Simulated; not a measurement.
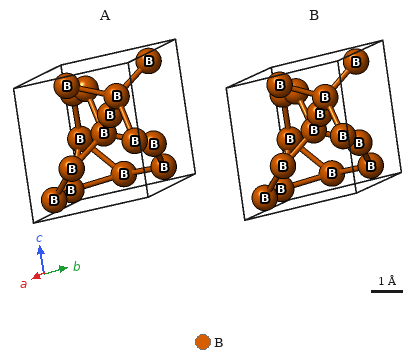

Two geometries of a crystal of B (built on the database_166 type) (coarse preliminary run), drawn at one scale. One is the start of a relaxation, the other its converged end. A ball-and-stick model of the cell of the calculation (origin shifted), seen from a free direction.

Level of theory: DFT PBEsol, scalar-relativistic, plane waves, PAW. (plane-wave cutoff 420 eV; k-point mesh 6 × 6 × 6; occupations gaussian; smearing width 0.1 eV; no spin polarisation; cell and atoms relaxed; force threshold 0.04 eV/Å; at most 70 steps)

> Which geometry has the lower energy?

Structure A is the relaxed one. Case: structure reported for this formula (R-3m, No. 166). The energy falls by 1.646 eV per cell of the calculation in 5 accepted moves (7 points after the start). Largest force component: 5.1 eV/Å at the start, 0.0098 eV/Å at the end. Pressure: 18.97 GPa at the start and 0.16 GPa at the end. The line search rejected the trial step at point 5 of the run, counted from 0. The SCF was repeated once at an unchanged geometry on a basis and grid sized afresh for the cell, which shifted the energy by 18.9 meV per cell of the calculation at most. The largest moves relative to the cell, 0.20 Å, are those of B atoms. The volume changes by +5.6 %, with a = b = c 5.161 → 5.191 Å (+0.6 %), α 65.6° → 67.7°, β 65.6° → 67.7°, γ 65.6° → 67.7°. Some distances before and after: B–B 1.439 → 1.619 Å, B–B 1.598 → 1.688 Å, B–B 1.810 → 1.872 Å, B–B 1.800 → 1.776 Å. Among the angles between lasting bonds that change: B–B–B 119.5° → 109.4°, B–B–B 99.6° → 90.9°, B–B–B 121.4° → 128.1°. The space group stays R-3m (No. 166). The run took roughly 30 core-seconds on a shared host.
